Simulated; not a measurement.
# AuCN: an axial (c/a) deformation path

Aim: for AuCN, look for other minima along an axial (c/a) path.

Computed with an electronic-structure code (DFT PBE+D3(BJ), scalar-relativistic, plane waves, PAW, unless a step's input says otherwise).

### 1 The system as given

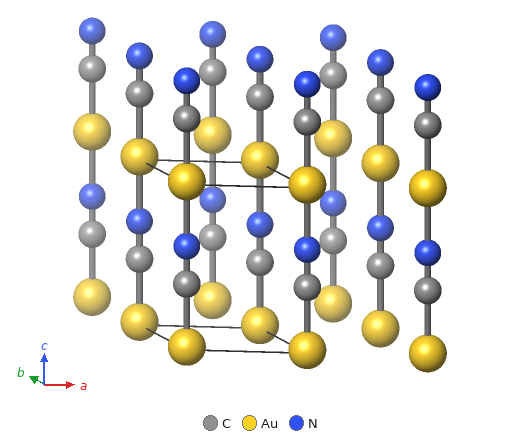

Start, viewed slightly off an axis; carbon grey, gold amber, nitrogen blue. 2×2×2 cells are drawn. Atoms on the faces are drawn again on the opposite ones.

As a file:

```xyz
3
Lattice="3.6616 0.0000 0.0000 -1.8308 3.1710 0.0000 0.0000 0.0000 5.1135" Properties=species:S:1:pos:R:3 pbc="T T T"
C     0.0000    0.0000    2.0417
Au    0.0000    0.0000    0.0979
N     0.0000    0.0000    3.2091
```

It goes back to an entry of the Materials Project, which need not be the stable form.

No relaxation comes first: the listed cell is the starting point.

### 2 The undisturbed cell

Contents of input.yaml:

```yaml
crystal:
  lattice:
    - [3.661579871, 0.0, 0.0]
    - [-1.8307899355, 3.1710211862, 0.0]
    - [0.0, 0.0, 5.113458]
  atoms:
    - { symbol: C, position: [0.0, 0.0, 0.39928] }
    - { symbol: Au, position: [0.0, 0.0, 0.019144] }
    - { symbol: "N", position: [0.0, 0.0, 0.627577] }
basis:
  ecutwfc: 420
kpoints:
  mp_grid: { grid: [9, 9, 6] }
hamiltonian:
  xc: pbe
  dispersion: d3bj
scf:
  occupations: { method: gaussian, width: 0.05 }
output:
  forces: true
  stress: true
  eigenvalues: true
```

Started as:

```sh
dft run input.yaml --threads 1 --pin off --max-ram 1228MiB --backend cpu --events-out ev --progress --plain --runs-dir out
```

Standard output, shortened:

```text
Warning: RAYON_NUM_THREADS=1 ignored (pool sized by the plan → 1); use --threads N
[...]
Pseudopotentials: kind: paw
Pseudopotential: C, paw, valence charge 4, recommended cutoff 420 eV (normal), C.paw
Pseudopotential: Au, paw, valence charge 19, recommended cutoff 420 eV (normal), Au.paw
Pseudopotential: N, paw, valence charge 5, recommended cutoff 420 eV (normal), N.paw
Functional definition: PBE
[...]
Crystal: 3 atoms, lattice volume = 59.372 Å³
Basis set: ecut = 420 eV, 1157 PW (Γ), exchange–correlation on 50×50×72 points (8 copies of the dense FFT grid, shifted against one another)
Bands: 18, of which v1, the nominal top of the filled ones, is band 14 counted from 1 (13 counted from 0)
Symmetry: 12 space group operations
Space group: P6mm (ITA 183), of the structure as read, at distance tolerance 3.9e-5 Å
k-points: 48 of 486 (time reversal used)
[...]
SCF iter   1: F=—  HF=-13783.756955 eV  |F-HF|=—  |Δ(HF+E_count)|=         —  Δρ=3.33e-3  dr2=5.96e-3  ethr=1.77e-3  ⟨swp⟩=6.5  Hψ=4297  notcnv=0
[...]
SCF iter   7: F=-13783.760687 eV  HF=-13783.760687 eV  |F-HF|=1.69e-7  |Δ(HF+E_count)|=   1.21e-6  Δρ=1.19e-5  dr2=9.46e-8  ethr=3.57e-10  ⟨swp⟩=3.7  Hψ=3667  notcnv=0
[...]
SCF converged after 7 iterations
Free energy (F): -13783.760687 eV
[...]
E sigma→0 (E₀):  -13783.760687 eV
Fermi energy:    5.292164 eV
[...]
--- Forces (eV/Å), atoms counted from 1 ---
  atom   1  C      0.00000000    -0.00000000     0.12432115
  atom   2  Au     0.00000000     0.00000000     0.05388127
  atom   3  N      0.00000000     0.00000000    -0.17831706
[...]
--- Stress (GPa, compression-positive) ---
       -1.441793      -0.000000       0.000000
        0.000000      -1.441793       0.000000
        0.000000       0.000000      -5.118258
  P = ⅓ Tr σ = -2.6673 GPa (-26.673 kbar)
--- Band table (eV; the first three rows and the last of 48) ---
  k-point 0: bands = ["-99.7320", "-51.6186", "-50.9447", "-50.9447", "-13.0204", "-3.2924", "-2.2198", "1.3113", "1.4249", "1.4249", "1.6313", "1.6313", "2.2269", "2.2269", "10.7499", "11.0990", "11.0990", "12.5007"]
[...]
```

Run time: 1.7 s. Hardware: 1 thread of an x86-64 CPU, shared host; peak memory 0.41 GiB.

The reference gives a free energy of -13783.7607 eV, pressure -2.67 GPa, largest force 0.178 eV/Å and gap on the mesh 2.03 eV.

### 3 The scan: an axial (c/a) deformation path

At fixed volume and fractional coordinates, lengths along (0.000, 0.000, 1.000) are scaled against those across it; ρ is that ratio over its starting value.

### 4 Point ρ = 0.850

Changes to input.yaml since step 2:

```diff
@@ -2,5 +2,5 @@
   lattice:
-    - [3.661579871, 0.0, 0.0]
-    - [-1.8307899355, 3.1710211862, 0.0]
-    - [0.0, 0.0, 5.113458]
+    - [3.8654097406, 0.0, 0.0]
+    - [-1.9327048703, 3.3475430314, 0.0]
+    - [0.0, 0.0, 4.5883933709]
   atoms:
```

Started as:

```sh
dft run input.yaml --threads 1 --pin off --max-ram 1228MiB --backend cpu --events-out ev --progress --plain --runs-dir out
```

Standard output, shortened:

```text
Warning: RAYON_NUM_THREADS=1 ignored (pool sized by the plan → 1); use --threads N
[...]
[... 5 set-up lines as earlier in the session ...]
[...]
Crystal: 3 atoms, lattice volume = 59.372 Å³
Basis set: ecut = 420 eV, 1155 PW (Γ), exchange–correlation on 54×54×64 points (8 copies of the dense FFT grid, shifted against one another)
Bands: 18, of which v1, the nominal top of the filled ones, is band 14 counted from 1 (13 counted from 0)
[... 2 set-up lines as earlier in the session ...]
k-points: 48 of 486 (time reversal used)
[...]
SCF iter   7: F=-13781.660673 eV  HF=-13781.660673 eV  |F-HF|=1.11e-7  |Δ(HF+E_count)|=   1.03e-6  Δρ=7.88e-6  dr2=3.76e-8  ethr=3.57e-10  ⟨swp⟩=6.6  Hψ=4111  notcnv=0
[...]
SCF converged after 7 iterations
Free energy (F): -13781.660673 eV
[...]
E sigma→0 (E₀):  -13781.660673 eV
Fermi energy:    5.310426 eV
[...]
--- Forces (eV/Å), atoms counted from 1 ---
  atom   1  C      0.00000000     0.00000000   -13.01625385
  atom   2  Au     0.00000000     0.00000000    -0.98116936
  atom   3  N      0.00000000    -0.00000000    13.99731905
[...]
--- Stress (GPa, compression-positive) ---
       -1.538984      -0.000000       0.000000
        0.000000      -1.538984       0.000000
        0.000000       0.000000     119.689021
  P = ⅓ Tr σ = 38.8704 GPa (388.704 kbar)
--- Band table (eV; the first three rows and the last of 48) ---
  k-point 0: bands = ["-100.0537", "-52.2031", "-51.2075", "-51.2075", "-14.3274", "-5.0918", "-1.7674", "0.0863", "0.0863", "0.7179", "0.7179", "1.5260", "2.0522", "2.0522", "12.3712", "13.0615", "13.0615", "13.5781"]
[...]
```

Run time: 1.9 s. Hardware: 1 thread of an x86-64 CPU, shared host; peak memory 0.4 GiB.

### 5 Point ρ = 1.200

Changes to input.yaml since step 4:

```diff
@@ -2,5 +2,5 @@
   lattice:
-    - [3.8654097406, 0.0, 0.0]
-    - [-1.9327048703, 3.3475430314, 0.0]
-    - [0.0, 0.0, 4.5883933709]
+    - [3.4456785812, 0.0, 0.0]
+    - [-1.7228392906, 2.9840451846, 0.0]
+    - [0.0, 0.0, 5.7743378522]
   atoms:
```

Started as:

```sh
dft run input.yaml --threads 1 --pin off --max-ram 1228MiB --backend cpu --events-out ev --progress --plain --runs-dir out
```

Standard output, shortened:

```text
Warning: RAYON_NUM_THREADS=1 ignored (pool sized by the plan → 1); use --threads N
[...]
[... 5 set-up lines as earlier in the session ...]
[...]
Crystal: 3 atoms, lattice volume = 59.372 Å³
Basis set: ecut = 420 eV, 1135 PW (Γ), exchange–correlation on 48×48×80 points (8 copies of the dense FFT grid, shifted against one another)
Bands: 18, of which v1, the nominal top of the filled ones, is band 14 counted from 1 (13 counted from 0)
[... 2 set-up lines as earlier in the session ...]
k-points: 48 of 486 (time reversal used)
[...]
SCF iter   8: F=-13781.909276 eV  HF=-13781.909276 eV  |F-HF|=2.48e-8  |Δ(HF+E_count)|=   4.61e-7  Δρ=6.33e-6  dr2=2.61e-8  ethr=3.57e-10  ⟨swp⟩=6.3  Hψ=4017  notcnv=0
[...]
SCF converged after 8 iterations
Free energy (F): -13781.909276 eV
[...]
E sigma→0 (E₀):  -13781.909276 eV
Fermi energy:    5.105534 eV
[...]
--- Forces (eV/Å), atoms counted from 1 ---
  atom   1  C      0.00000000    -0.00000000     8.43207535
  atom   2  Au     0.00000000    -0.00000000     0.59212107
  atom   3  N     -0.00000000    -0.00000000    -9.02419693
[...]
--- Stress (GPa, compression-positive) ---
       -1.181912      -0.000000      -0.000000
       -0.000000      -1.181912      -0.000000
       -0.000000      -0.000000     -68.948443
  P = ⅓ Tr σ = -23.7708 GPa (-237.708 kbar)
--- Band table (eV; the first three rows and the last of 48) ---
  k-point 0: bands = ["-99.6249", "-51.3505", "-50.9157", "-50.9157", "-11.2501", "-2.4148", "-1.5357", "0.7661", "2.0908", "2.0908", "2.1339", "2.1339", "3.0831", "3.0831", "8.0720", "9.8190", "9.8190", "11.9767"]
[...]
```

Run time: 1.7 s. Hardware: 1 thread of an x86-64 CPU, shared host; peak memory 0.41 GiB.

### 6 Changing settings: accuracy medium

Changes to input.yaml since step 5:

```diff
@@ -20,3 +20,4 @@
   forces: true
+  eigenvalues: true
   stress: true
-  eigenvalues: true
+accuracy: medium
```

Started as:

```sh
dft run input.yaml --threads 1 --pin off --max-ram 1228MiB --backend cpu --events-out ev --progress --plain --runs-dir out
```

Standard output, shortened:

```text
Warning: RAYON_NUM_THREADS=1 ignored (pool sized by the plan → 1); use --threads N
[...]
[... 5 set-up lines as earlier in the session ...]
[...]
Crystal: 3 atoms, lattice volume = 59.372 Å³
Basis set: ecut = 420 eV, 1135 PW (Γ), exchange–correlation on 48×48×80 points (8 copies of the dense FFT grid, shifted against one another)
Bands: 18, of which v1, the nominal top of the filled ones, is band 14 counted from 1 (13 counted from 0)
[... 2 set-up lines as earlier in the session ...]
k-points: 48 of 486 (time reversal used)
[...]
SCF iter   8: F=-13781.909276 eV  HF=-13781.909276 eV  |F-HF|=2.48e-8  |Δ(HF+E_count)|=   4.61e-7  Δρ=6.33e-6  dr2=2.61e-8  ethr=3.57e-10  ⟨swp⟩=6.3  Hψ=4017  notcnv=0
[...]
SCF converged after 8 iterations
Free energy (F): -13781.909276 eV
[...]
E sigma→0 (E₀):  -13781.909276 eV
Fermi energy:    5.105534 eV
[...]
--- Forces (eV/Å), atoms counted from 1 ---
  atom   1  C      0.00000000    -0.00000000     8.43207535
  atom   2  Au     0.00000000    -0.00000000     0.59212107
  atom   3  N     -0.00000000    -0.00000000    -9.02419693
[...]
--- Stress (GPa, compression-positive) ---
       -1.181912      -0.000000      -0.000000
       -0.000000      -1.181912      -0.000000
       -0.000000      -0.000000     -68.948443
  P = ⅓ Tr σ = -23.7708 GPa (-237.708 kbar)
--- Band table (eV; the first three rows and the last of 48) ---
  k-point 0: bands = ["-99.6249", "-51.3505", "-50.9157", "-50.9157", "-11.2501", "-2.4148", "-1.5357", "0.7661", "2.0908", "2.0908", "2.1339", "2.1339", "3.0831", "3.0831", "8.0720", "9.8190", "9.8190", "11.9767"]
[...]
```

It took 1.7 s on 1 thread of an x86-64 CPU, shared host; peak memory 0.41 GiB.

| run | ending | energy change | pressure (GPa) | gap (eV) | force (eV/Å) | cycles | time |
| --- | --- | --- | --- | --- | --- | --- | --- |
| step 5 | converged | 0 | -23.8 | 1.59 | 9.02 | 8 | 1.7 s |
| variant | converged | 0.0 meV/atom | -23.8 | 1.59 | 9.02 | 8 | 1.7 s |

The changed keys (accuracy) make no visible difference here (energy 0.0 meV/atom).

### 7 ρ = 0.920

Changes to input.yaml since step 5:

```diff
@@ -2,5 +2,5 @@
   lattice:
-    - [3.4456785812, 0.0, 0.0]
-    - [-1.7228392906, 2.9840451846, 0.0]
-    - [0.0, 0.0, 5.7743378522]
+    - [3.7647768227, 0.0, 0.0]
+    - [-1.8823884113, 3.260392368, 0.0]
+    - [0.0, 0.0, 4.8369683397]
   atoms:
```

Started as:

```sh
dft run input.yaml --threads 1 --pin off --max-ram 1228MiB --backend cpu --events-out ev --progress --plain --runs-dir out
```

Standard output, shortened:

```text
Warning: RAYON_NUM_THREADS=1 ignored (pool sized by the plan → 1); use --threads N
[...]
[... 5 set-up lines as earlier in the session ...]
[...]
Crystal: 3 atoms, lattice volume = 59.372 Å³
Basis set: ecut = 420 eV, 1169 PW (Γ), exchange–correlation on 54×54×72 points (8 copies of the dense FFT grid, shifted against one another)
Bands: 18, of which v1, the nominal top of the filled ones, is band 14 counted from 1 (13 counted from 0)
[... 2 set-up lines as earlier in the session ...]
k-points: 48 of 486 (time reversal used)
[...]
SCF iter   7: F=-13783.308479 eV  HF=-13783.308479 eV  |F-HF|=1.17e-7  |Δ(HF+E_count)|=   1.71e-6  Δρ=9.78e-6  dr2=6.28e-8  ethr=3.57e-10  ⟨swp⟩=6.6  Hψ=4135  notcnv=0
[...]
SCF converged after 7 iterations
Free energy (F): -13783.308479 eV
[...]
E sigma→0 (E₀):  -13783.308479 eV
Fermi energy:    5.308687 eV
[...]
--- Forces (eV/Å), atoms counted from 1 ---
  atom   1  C      0.00000000    -0.00000000    -5.87887179
  atom   2  Au    -0.00000000     0.00000000    -0.42073159
  atom   3  N     -0.00000000     0.00000000     6.29936057
[...]
--- Stress (GPa, compression-positive) ---
       -1.504631      -0.000000       0.000000
       -0.000000      -1.504631       0.000000
        0.000000       0.000000      49.195975
  P = ⅓ Tr σ = 15.3956 GPa (153.956 kbar)
--- Band table (eV; the first three rows and the last of 48) ---
  k-point 0: bands = ["-99.8785", "-51.8766", "-51.0607", "-51.0607", "-13.7287", "-4.1833", "-2.0546", "0.7440", "0.7440", "1.1972", "1.1972", "1.4453", "2.1641", "2.1641", "11.9015", "12.0087", "12.0087", "12.7449"]
[...]
```

Wall time 1.9 s (1 thread of an x86-64 CPU, shared host); peak memory 0.4 GiB.

### 8 Variant: mixing.algorithm msr1, mixing.beta 0.1, mixing.ndim 2, accuracy high, ecutwfc left out

Changes to input.yaml since step 7:

```diff
@@ -9,4 +9,2 @@
     - { symbol: "N", position: [0.0, 0.0, 0.627577] }
-basis:
-  ecutwfc: 420
 kpoints:
@@ -18,5 +16,7 @@
   occupations: { method: gaussian, width: 0.05 }
+  mixing: { algorithm: msr1, beta: 0.1, ndim: 2 }
 output:
   forces: true
+  eigenvalues: true
   stress: true
-  eigenvalues: true
+accuracy: high
```

Started as:

```sh
dft run input.yaml --threads 1 --pin off --max-ram 1228MiB --backend cpu --events-out ev --progress --plain --runs-dir out
```

Standard output:

```text
Warning: RAYON_NUM_THREADS=1 ignored (pool sized by the plan → 1); use --threads N
Engine: dft, x86_64-unknown-linux-gnu
[... 5 set-up lines as earlier in the session ...]
  parameter kappa = 0.804
  parameter beta = 0.06672455060314922
  exchange = pbe_x(kappa = kappa, mu = beta*pi^2/3)
  correlation = pbe_c(beta = beta)
Crystal: 3 atoms, lattice volume = 59.372 Å³
Basis set: ecut = 420 eV, 1169 PW (Γ), exchange–correlation on 60×60×80 points (8 copies of the dense FFT grid, shifted against one another)
Bands: 18, of which v1, the nominal top of the filled ones, is band 14 counted from 1 (13 counted from 0)
[... 2 set-up lines as earlier in the session ...]
k-points: 48 of 486 (time reversal used)
Non-local potential: C, projectors of the file, l = 0: 2, l = 1: 2, l = 2: 1
Non-local potential: Au, projectors of the file, l = 0: 3, l = 1: 2, l = 2: 2, l = 3: 1
Non-local potential: N, projectors of the file, l = 0: 2, l = 1: 2, l = 2: 1
PAW form: soft (Blöchl's): semilocal exchange-correlation on the pseudo side does not see the compensation charge
PAW one-centre angular grid: C, 110 points (default); XC on 64 Gauss nodes
PAW one-centre angular grid: Au, 590 points (default); XC on 64 Gauss nodes
PAW one-centre angular grid: N, 110 points (default); XC on 64 Gauss nodes
Initial density: superposition of atomic densities (neutral atoms: chi_scale 0, normalization atom), corrected by the library's trained network
Initial wavefunctions: pseudopotential atomic-orbital guess
Functional: x = pbe(κ = 0.804, μ = 0.2195149727645171), c = pbe(β = 0.06672455060314922)
SCF iter   1: F=—  HF=-13783.305766 eV  |F-HF|=—  |Δ(HF+E_count)|=         —  Δρ=5.31e-3  dr2=1.32e-2  ethr=1.77e-3  ⟨swp⟩=6.1  Hψ=4345  notcnv=0
preconditioner: auto → Resta (q_TF=auto, 2.407 Å⁻¹)  ε∞=4.4  [insulator: Δε(μ)=2.358 eV  Ē_g=11.708 eV  σ=0.050 eV  W_gap=1.00  n_scr=20 (ndim 2)  ℏωp=21.6 eV  f_vac=0.190  D(μ)=0.00/eV (n_scr^D=0)  ε∞_Penn≈4.4]
SCF iter   2: F=—  HF=-13783.306084 eV  |F-HF|=—  |Δ(HF+E_count)|=   3.18e-4  Δρ=4.62e-3  dr2=9.62e-3  ethr=4.72e-5  ⟨swp⟩=1.9  Hψ=1358  notcnv=0
SCF iter   3: F=—  HF=-13783.308288 eV  |F-HF|=—  |Δ(HF+E_count)|=   2.20e-3  Δρ=1.51e-3  dr2=1.34e-3  ethr=3.44e-5  ⟨swp⟩=2.1  Hψ=1502  notcnv=0
SCF iter   4: F=—  HF=-13783.308342 eV  |F-HF|=—  |Δ(HF+E_count)|=   5.41e-5  Δρ=7.49e-4  dr2=4.07e-4  ethr=4.78e-6  ⟨swp⟩=2.1  Hψ=1088  notcnv=0
SCF iter   5: F=—  HF=-13783.308438 eV  |F-HF|=—  |Δ(HF+E_count)|=   9.52e-5  Δρ=4.12e-4  dr2=1.71e-4  ethr=1.45e-6  ⟨swp⟩=1.0  Hψ=866  notcnv=0
SCF iter   6: F=—  HF=-13783.308481 eV  |F-HF|=—  |Δ(HF+E_count)|=   4.35e-5  Δρ=3.23e-4  dr2=7.33e-5  ethr=6.10e-7  ⟨swp⟩=2.0  Hψ=1323  notcnv=0
SCF iter   7: F=—  HF=-13783.308479 eV  |F-HF|=—  |Δ(HF+E_count)|=   2.28e-6  Δρ=1.68e-4  dr2=2.29e-5  ethr=2.62e-7  ⟨swp⟩=2.0  Hψ=1237  notcnv=0
SCF iter   8: F=—  HF=-13783.308477 eV  |F-HF|=—  |Δ(HF+E_count)|=   1.91e-6  Δρ=5.38e-5  dr2=4.90e-6  ethr=8.18e-8  ⟨swp⟩=2.0  Hψ=1080  notcnv=0
SCF iter   9: F=—  HF=-13783.308478 eV  |F-HF|=—  |Δ(HF+E_count)|=   1.25e-6  Δρ=3.75e-5  dr2=1.90e-6  ethr=1.75e-8  ⟨swp⟩=1.7  Hψ=952  notcnv=0
SCF iter  10: F=—  HF=-13783.308479 eV  |F-HF|=—  |Δ(HF+E_count)|=   9.82e-7  Δρ=5.36e-5  dr2=1.84e-6  ethr=6.80e-9  ⟨swp⟩=2.0  Hψ=1337  notcnv=0
SCF iter  11: F=—  HF=-13783.308479 eV  |F-HF|=—  |Δ(HF+E_count)|=   3.85e-7  Δρ=1.89e-5  dr2=3.29e-7  ethr=6.57e-9  ⟨swp⟩=2.0  Hψ=1233  notcnv=0
SCF iter  12: F=—  HF=-13783.308479 eV  |F-HF|=—  |Δ(HF+E_count)|=   2.84e-8  Δρ=1.01e-5  dr2=1.11e-7  ethr=1.17e-9  ⟨swp⟩=1.0  Hψ=864  notcnv=0
iter 13 met the thresholds in force, and the SCF goes on for the forces or the stress (scf.convergence.dr2_threshold)
SCF iter  13: F=-13783.308479 eV  HF=-13783.308479 eV  |F-HF|=1.58e-8  |Δ(HF+E_count)|=   3.24e-8  Δρ=6.31e-6  dr2=2.66e-8  ethr=3.57e-10  ⟨swp⟩=4.9  Hψ=3094  notcnv=0
SCF iter  14: F=—  HF=-13783.308479 eV  |F-HF|=—  |Δ(HF+E_count)|=  1.87e-10  Δρ=2.39e-6  dr2=3.84e-9  ethr=9.50e-11  ⟨swp⟩=2.0  Hψ=1320  notcnv=0
SCF iter  15: F=—  HF=-13783.308479 eV  |F-HF|=—  |Δ(HF+E_count)|=  8.62e-10  Δρ=4.07e-7  dr2=1.43e-10  ethr=1.37e-11  ⟨swp⟩=2.0  Hψ=1142  notcnv=0
SCF iter  16: F=—  HF=-13783.308479 eV  |F-HF|=—  |Δ(HF+E_count)|=  5.09e-11  Δρ=1.72e-7  dr2=3.17e-11  ethr=1.00e-12  ⟨swp⟩=2.1  Hψ=1313  notcnv=0
SCF iter  17: F=-13783.308479 eV  HF=-13783.308479 eV  |F-HF|=1.82e-12  |Δ(HF+E_count)|=  3.27e-11  Δρ=1.08e-7  dr2=1.24e-11  ethr=1.00e-12  ⟨swp⟩=6.0  Hψ=3702  notcnv=0
SCF 1 converged in 17 iterations: F = -13783.308479 eV  dr2 = 1.24e-11
SCF converged after 17 iterations
Free energy (F): -13783.308479 eV
Harris-Foulkes:  -13783.308479 eV  (|F-HF|=1.82e-12)
Internal energy: -13783.308479 eV  (E = F + TS)
E sigma→0 (E₀):  -13783.308479 eV
Fermi energy:    5.308704 eV
--- Per-component energies (eV) ---
  E_band       = -523.574391
  E_kinetic    = 826.663474
  E_local      = -3703.942164  (includes V_loc(G=0)·N_el)
  E_nonlocal   = 149.605486
  E_hartree    = 1500.233673
  E_xc         = -334.275231
  E_vxc        = -408.156057  (∫ρ·V_xc dr)
  E_paw        = -9933.888511  (= ΣΔE_a)
  E_vpaw       = -388.213897  (= ΣTr[D̂ρ^β])
  E_aug_tail   = 0.001449  (compensation charges beyond the density's cutoff)
  E_ewald      = -2287.155822
  E_disp       = -0.550833  (pairwise vdW)
  E_smearing   = -0.000000  (= −TS)
  E_closure    = -0.000000  (closes the sum)
  Σ components = -13783.308479   (vs F -13783.308479, Δ=0.00e0)
--- Forces (eV/Å), atoms counted from 1 ---
  atom   1  C     -0.00000000     0.00000000    -5.87852110
  atom   2  Au     0.00000000     0.00000000    -0.42072339
  atom   3  N      0.00000000    -0.00000000     6.29924793
  max |Σ_I F_I| component: 3.43e-6 eV/Å
--- Stress (GPa, compression-positive) ---
       -1.504913      -0.000000       0.000000
        0.000000      -1.504913       0.000000
        0.000000       0.000000      49.195119
  P = ⅓ Tr σ = 15.3951 GPa (153.951 kbar)
--- Band table (eV; the first three rows and the last of 48) ---
  k-point 0: bands = ["-99.8785", "-51.8765", "-51.0607", "-51.0607", "-13.7288", "-4.1833", "-2.0545", "0.7439", "0.7439", "1.1972", "1.1972", "1.4454", "2.1641", "2.1641", "11.9018", "12.0087", "12.0087", "12.7449"]
  k-point 1: bands = ["-99.8785", "-51.8765", "-51.0607", "-51.0607", "-13.6986", "-4.7243", "-1.3622", "0.1369", "0.1369", "1.4461", "2.0128", "2.0128", "2.1656", "2.1656", "11.2182", "11.3487", "11.3487", "12.9567"]
  k-point 2: bands = ["-99.8785", "-51.8766", "-51.0606", "-51.0606", "-13.6360", "-5.4217", "-0.3586", "-0.3586", "-0.3202", "1.4348", "2.1685", "2.1685", "3.0013", "3.0013", "10.1554", "10.1554", "10.4319", "12.6526"]
  k-point 47: bands = ["-99.8784", "-51.8763", "-51.0636", "-51.0636", "-13.5098", "-5.5391", "-1.0089", "-1.0089", "0.4962", "2.2842", "2.2842", "3.2780", "3.2780", "3.8612", "7.4466", "7.4466", "12.9722", "13.0218"]
```

It took 3.1 s on 1 thread of an x86-64 CPU, shared host; peak memory 0.41 GiB.

| run | ending | energy change | pressure (GPa) | gap (eV) | force (eV/Å) | cycles | time |
| --- | --- | --- | --- | --- | --- | --- | --- |
| step 7 | converged | 0 | 15.4 | 2.29 | 6.30 | 7 | 1.9 s |
| variant | converged | 0.0 meV/atom | 15.4 | 2.29 | 6.30 | 17 | 3.1 s |

The changed input (mixing and accuracy level) leaves the energy the same to the digits printed. Cost: 17 SCF cycles against 7, 3.1 s against 1.9 s.

### 9 ρ = 1.100

Changes to input.yaml since step 7:

```diff
@@ -2,5 +2,5 @@
   lattice:
-    - [3.7647768227, 0.0, 0.0]
-    - [-1.8823884113, 3.260392368, 0.0]
-    - [0.0, 0.0, 4.8369683397]
+    - [3.5470797278, 0.0, 0.0]
+    - [-1.7735398639, 3.0718611535, 0.0]
+    - [0.0, 0.0, 5.4489122824]
   atoms:
```

Started as:

```sh
dft run input.yaml --threads 1 --pin off --max-ram 1228MiB --backend cpu --events-out ev --progress --plain --runs-dir out
```

Standard output, shortened:

```text
[...]
SCF converged after 7 iterations
Free energy (F): -13783.146476 eV
[...]
E sigma→0 (E₀):  -13783.146476 eV
Fermi energy:    5.223553 eV
[...]
--- Forces (eV/Å), atoms counted from 1 ---
  atom   1  C      0.00000000    -0.00000000     5.24453517
  atom   2  Au     0.00000000    -0.00000000     0.41899095
  atom   3  N     -0.00000000     0.00000000    -5.66358894
[...]
--- Stress (GPa, compression-positive) ---
       -1.327993       0.000000      -0.000000
        0.000000      -1.327993      -0.000000
       -0.000000       0.000000     -46.534504
  P = ⅓ Tr σ = -16.3968 GPa (-163.968 kbar)
--- Band table (eV; the first three rows and the last of 48) ---
  k-point 0: bands = ["-99.6303", "-51.4249", "-50.8821", "-50.8821", "-12.1246", "-2.5016", "-2.1667", "1.0752", "1.9327", "1.9327", "2.2098", "2.2098", "2.3020", "2.3020", "9.2982", "10.3110", "10.3110", "12.3949"]
[...]
```

Wall time 1.7 s (1 thread of an x86-64 CPU, shared host); peak memory 0.4 GiB.

(Part 1 of 2 ends here.)
